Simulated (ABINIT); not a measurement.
## NbRh: optical-spectrum calculation (part 1 of 2)

- system: NbRh (2 atoms in the cell)
- method: Kohn-Sham DFT of a periodic cell, PBEsol, PseudoDojo NC SR PBEsol v0.4.1 standard, no spin polarisation (ABINIT 10.8.3)

The structure derives from an entry of the Crystallography Open Database.

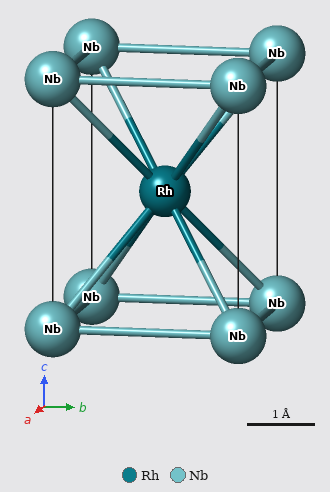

Fig. 1: The input geometry (ball-and-stick view of the cell of the calculation, seen slightly off an axis). An atom can appear more than once, as a periodic image.

**Input**
```
# Datasets
ndtset 3

# Pseudopotentials
pp_dirpath "./"
pseudos "Rh.upf, Nb.upf"

# Structure
acell 5.3706016462 5.3706016462 7.1979668087
rprim
     1.0000000000     0.0000000000     0.0000000000
     0.0000000000     1.0000000000     0.0000000000
     0.0000000000     0.0000000000     1.0000000000
ntypat 2
znucl 45 41
natom 2
typat 1 2
xred
            1/2            1/2            1/2
            0.0            0.0            0.0

# Plane-wave basis
ecut 1088.455450 eV

# k points
ngkpt 16 16 12
nshiftk 1
shiftk 0.5 0.5 0.5
istwfk *1

# Exchange and correlation
ixc -116133

# Bands and occupations
occopt 3
tsmear 0.00499791

# SCF cycle
nstep 80

# Output
iomode 3
prteig 0
prtebands 0

# Dataset 1: ground state
nband1 19
tolvrs1 1.0e-12
prtden1 1
prtwf1 0
kptopt1 1

# Dataset 2: empty bands at fixed density
iscf2 -3
getden2 1
nband2 25
nbdbuf2 4
tolwfr2 1.0e-12
nstep2 120
prtden2 0
kptopt2 1

# Dataset 3: wave functions and velocity matrix elements in the full zone
optdriver3 8
wfk_task3 "wfk_optics_fullbz"
getwfk3 2
nband3 21
kptopt3 1
prtevk3 1
inclvkb3 2
```

**File optic.abi**
```
&FILES
 ddkfile_1 = 'runo_DS3_1_EVK.nc',
 ddkfile_2 = 'runo_DS3_2_EVK.nc',
 ddkfile_3 = 'runo_DS3_3_EVK.nc',
 wfkfile = 'runo_DS3_WFK.nc'
/
&PARAMETERS
 broadening = 0.005512,
 domega = 0.002,
 maxomega = 0.8,
 scissor = 0.000000,
 tolerance = 0.002
/
&COMPUTATIONS
 num_lin_comp = 2,
 lin_comp = 11,33,
 num_nonlin_comp = 0
/
```

Command:
```bash
mpirun --bind-to none -np 4 abinit run.abi > log 2>&1
optic optic.abi > optic.log 2>&1
```

**What the program printed**
```
.Version 10.8.3 of ABINIT
 DATASET    1 : space group P4/m m m (#123); Bravais tP (primitive tetrag.)
================================================================================
 Values of the parameters that define the memory need for DATASET  1.
     intxc =       0    ionmov =       0      iscf =       7    lmnmax =       6
     lnmax =       6     mgfft =      45  mpssoang =       3    mqgrid =    3001
     natom =       2  nloc_mem =       1    nspden =       1   nspinor =       1
    nsppol =       1      nsym =      16    n1xccc =    2501    ntypat =       2
    occopt =       3   xclevel =       2
       mpw =        2526          nfft =       46080          nkpt =         216
================================================================================
================================================================================

 DATASET    2 : space group P4/m m m (#123); Bravais tP (primitive tetrag.)
================================================================================
 Values of the parameters that define the memory need for DATASET  2.
     intxc =       0    ionmov =       0      iscf =      -3    lmnmax =       6
     lnmax =       6     mgfft =      45  mpssoang =       3    mqgrid =    3001
     natom =       2  nloc_mem =       1    nspden =       1   nspinor =       1
    nsppol =       1      nsym =      16    n1xccc =    2501    ntypat =       2
    occopt =       3   xclevel =       2
       mpw =        2526          nfft =       46080          nkpt =         216
================================================================================
================================================================================

 DATASET    3 : space group P4/m m m (#123); Bravais tP (primitive tetrag.)
================================================================================
 Values of the parameters that define the memory need for DATASET  3.
     intxc =       0    ionmov =       0      iscf =       7    lmnmax =       6
     lnmax =       6     mgfft =      45  mpssoang =       3    mqgrid =    3001
     natom =       2  nloc_mem =       1    nspden =       1   nspinor =       1
    nsppol =       1      nsym =      16    n1xccc =    2501    ntypat =       2
    occopt =       3   xclevel =       2
       mpw =        2526          nfft =       46080          nkpt =         216
================================================================================
================================================================================

--------------------------------------------------------------------------------
------------- Echo of variables that govern the present computation ------------
--------------------------------------------------------------------------------
 -outvars: echo values of preprocessed input variables --------
            acell      5.3706016462E+00  5.3706016462E+00  7.1979668087E+00 Bohr
              amu      1.02905500E+02  9.29063800E+01
             ecut      4.00000000E+01 Hartree
           getden1          0
           getden2          1
           getden3          0
           getwfk1          0
           getwfk2          0
           getwfk3          2
             iscf1          7
             iscf2         -3
             iscf3          7
              ixc     -116133
           jdtset        1    2    3
                       outvar_i_n : Printing only first  50 k-points.
         kptrlatt       16    0    0      0   16    0      0    0   12
          kptrlen      8.59296263E+01
            natom           2
            nband1         19
            nband2         25
            nband3         21
           nbdbuf1          0
           nbdbuf2          4
           nbdbuf3          0
           ndtset           3
            ngfft          32      32      45
             nkpt         216
            nstep1         80
            nstep2        120
            nstep3         80
             nsym          16
           ntypat           2
                       prtocc : prtvol=0, do not print more k-points.
                       prtocc : prtvol=0, do not print more k-points.
                       prtocc : prtvol=0, do not print more k-points.
           occopt           3
        optdriver1          0
        optdriver2          0
        optdriver3          8
           prtden1          1
           prtden2          0
           prtden3          1
        prtebands           0
           prteig           0
           prtevk1          0
           prtevk2          0
           prtevk3          1
            prtwf1          0
            prtwf2          1
            prtwf3          1
           shiftk      5.00000000E-01  5.00000000E-01  5.00000000E-01
          spgroup         123
           tolvrs1     1.00000000E-12
           tolvrs2     0.00000000E+00
           tolvrs3     0.00000000E+00
           tolwfr1     0.00000000E+00
           tolwfr2     1.00000000E-12
           tolwfr3     0.00000000E+00
           tsmear      4.99791000E-03 Hartree
            typat      1  2
         wfk_task1          0
         wfk_task2          0
         wfk_task3          7
                       outvars : Printing only first  50 k-points.
           xangst      1.4209999990E+00  1.4209999990E+00  1.9044999987E+00
                       0.0000000000E+00  0.0000000000E+00  0.0000000000E+00
            xcart      2.6853008231E+00  2.6853008231E+00  3.5989834044E+00
                       0.0000000000E+00  0.0000000000E+00  0.0000000000E+00
             xred      5.0000000000E-01  5.0000000000E-01  5.0000000000E-01
                       0.0000000000E+00  0.0000000000E+00  0.0000000000E+00
            znucl       45.00000   41.00000

================================================================================

 chkinp: Checking input parameters for consistency, jdtset=   1.

 chkinp: Checking input parameters for consistency, jdtset=   2.

 chkinp: Checking input parameters for consistency, jdtset=   3.

================================================================================
== DATASET  1 ==================================================================

--- !DatasetInfo
iteration_state: {dtset: 1, }
dimensions: {natom: 2, nkpt: 216, mband: 19, nsppol: 1, nspinor: 1, nspden: 1, mpw: 2526, }
cutoff_energies: {ecut:  40.0, pawecutdg:  -1.0, }
electrons: {nelect:   3.00000000E+01, charge:   0.00000000E+00, occopt:   3.00000000E+00, tsmear:   4.99791000E-03, }
meta: {optdriver: 0, ionmov: 0, optcell: 0, iscf: 7, paral_kgb: 0, }
...

 Real(R)+Recip(G) space primitive vectors, cartesian coordinates (Bohr,Bohr^-1):
 R(1)=  5.3706016  0.0000000  0.0000000  G(1)=  0.1861989  0.0000000  0.0000000
 R(2)=  0.0000000  5.3706016  0.0000000  G(2)=  0.0000000  0.1861989  0.0000000
 R(3)=  0.0000000  0.0000000  7.1979668  G(3)=  0.0000000  0.0000000  0.1389281
 Unit cell volume ucvol=  2.0761356E+02 bohr^3
 Angles (23,13,12)=  9.00000000E+01  9.00000000E+01  9.00000000E+01 degrees

 getcut: wavevector=  0.0000  0.0000  0.0000  ngfft=  32  32  45
         ecut(hartree)=     40.000   => boxcut(ratio)=   2.09282

--- Pseudopotential description ------------------------------------------------
- pspini: atom type   1  psp file is ./Rh.upf
  45.00000  17.00000  180301                  znucl, zion, pspdat
12 -116133 2 -1 1568                          pspcod,pspxc,lmax,lloc,mmax
     nproj     2     2     2

- pspini: atom type   2  psp file is ./Nb.upf
  41.00000  13.00000  180301                  znucl, zion, pspdat
12 -116133 2 -1 1660                          pspcod,pspxc,lmax,lloc,mmax
     nproj     2     2     2

   1.11538676E+03                                ecore*ucvol(ha*bohr**3)
--------------------------------------------------------------------------------

================================================================================

--- !BeginCycle
iteration_state: {dtset: 1, }
solver: {iscf: 7, nstep: 80, nline: 4, wfoptalg: 0, }
tolerances: {tolvrs: 1.00E-12, }
...

     iter   Etot(hartree)      deltaE(h)  residm     vres2
 ETOT  1  -179.33157261750    -1.793E+02 3.031E-01 2.056E+02
 ETOT  2  -179.08446024680     2.471E-01 7.443E-02 2.173E+03
 ETOT  3  -179.49722638240    -4.128E-01 2.622E-02 1.595E+01
 ETOT  4  -179.49991939938    -2.693E-03 1.203E-02 4.619E+00
 ETOT  5  -179.50064284635    -7.234E-04 1.288E-02 4.488E-03
 ETOT  6  -179.50064396063    -1.114E-06 4.152E-03 2.324E-03
 ETOT  7  -179.50064437961    -4.190E-07 2.258E-03 4.843E-07
 ETOT  8  -179.50064438063    -1.027E-09 1.542E-03 1.667E-08
 ETOT  9  -179.50064438071    -7.344E-11 2.091E-03 5.221E-09
 ETOT 10  -179.50064438072    -9.095E-12 1.922E-03 9.661E-11
 ETOT 11  -179.50064438072    -1.762E-12 2.448E-03 2.213E-11
 ETOT 12  -179.50064438072     2.274E-12 1.730E-03 2.983E-13

 At SCF step   12       vres2   =  2.98E-13 < tolvrs=  1.00E-12 =>converged.

 Cartesian components of stress tensor (hartree/bohr^3)
  sigma(1 1)=  5.11919400E-05  sigma(3 2)=  0.00000000E+00
  sigma(2 2)=  5.11919400E-05  sigma(3 1)=  0.00000000E+00
  sigma(3 3)= -1.84677695E-05  sigma(2 1)=  0.00000000E+00

--- !ResultsGS
iteration_state: {dtset: 1, }
comment   : Summary of ground state results
lattice_vectors:
- [  5.3706016,   0.0000000,   0.0000000, ]
- [  0.0000000,   5.3706016,   0.0000000, ]
- [  0.0000000,   0.0000000,   7.1979668, ]
lattice_lengths: [   5.37060,    5.37060,    7.19797, ]
lattice_angles: [ 90.000,  90.000,  90.000, ] # degrees, (23, 13, 12)
lattice_volume:   2.0761356E+02
convergence: {deltae:  2.274E-12, res2:  2.983E-13, residm:  1.730E-03, diffor: null, }
etotal    :  -1.79500644E+02
entropy   :   0.00000000E+00
fermie    :   5.85301110E-01
cartesian_stress_tensor: # hartree/bohr^3
- [  5.11919400E-05,   0.00000000E+00,   0.00000000E+00, ]
- [  0.00000000E+00,   5.11919400E-05,   0.00000000E+00, ]
- [  0.00000000E+00,   0.00000000E+00,  -1.84677695E-05, ]
pressure_GPa:  -8.2297E-01
xred      :
- [  5.0000E-01,   5.0000E-01,   5.0000E-01, Rh]
- [  0.0000E+00,   0.0000E+00,   0.0000E+00, Nb]
cartesian_forces: # hartree/bohr
- [ -0.00000000E+00,  -0.00000000E+00,  -0.00000000E+00, ]
- [ -0.00000000E+00,  -0.00000000E+00,  -0.00000000E+00, ]
force_length_stats: {min:   0.00000000E+00, max:   0.00000000E+00, mean:   0.00000000E+00, }
...
```

Timing: the ABINIT run behind this (2 atoms in its input) needed 2.3 min on 4 MPI ranks of Intel Xeon 6975P-C (Granite Rapids). The host was shared with other jobs, which can slow a run.
